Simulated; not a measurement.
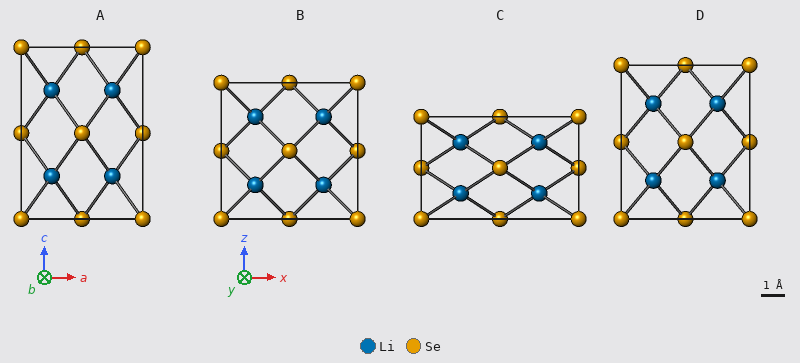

A scan of solid Li2Se (Fm-3m): the ratio of the cell's length along z to its lengths across, counted as 1 for the reference, is changed at fixed volume (a tetragonal or Bain path), with the atoms kept at their fractional coordinates. x, y and z are the Cartesian axes of the input. The picture is a ball-and-stick view of the conventional cell (4 times the calculation's cell), seen along the b axis. Lengths and directions refer to the drawn axes.

Method: DFT LDA, scalar-relativistic, plane waves, PAW. Set-up: plane-wave cutoff 420 eV; k-point mesh 8 × 8 × 8; occupations gaussian; smearing width 0.05 eV; no spin polarisation. Energies (free energies at the smearing named) are counted from the cell as listed in its source, which wasn't relaxed.

Question: Order these geometries by energy, lowest first.

Answer: Lowest first: B (the relative ratio 1.00, 0 meV/atom), D (the relative ratio 1.20, 69 meV/atom), A (the relative ratio 1.414, 273 meV/atom), C (the relative ratio 0.65, 337 meV/atom). Over the whole scan: the lowest computed point lies at the relative ratio 1.00 (0 meV/atom). The end points stand at 337 meV/atom (0.65) and 388 meV/atom (1.50). The unrelaxed reference is under a pressure of −2.6 GPa. The distortion takes the space group from Fm-3m to I4/mmm. At the relative ratio 1.50 the cell of the drawing goes a 6.005 → 5.246 Å, b 6.005 → 5.246 Å, c 6.005 → 7.869 Å.

Time and hardware: 13 of the runs behind this (LDA single point; inputs of 3 atoms) needed 1.1 to 1.8 s of wall time each (median 1.7 s), on one thread (processor not recorded). The program was a development build.
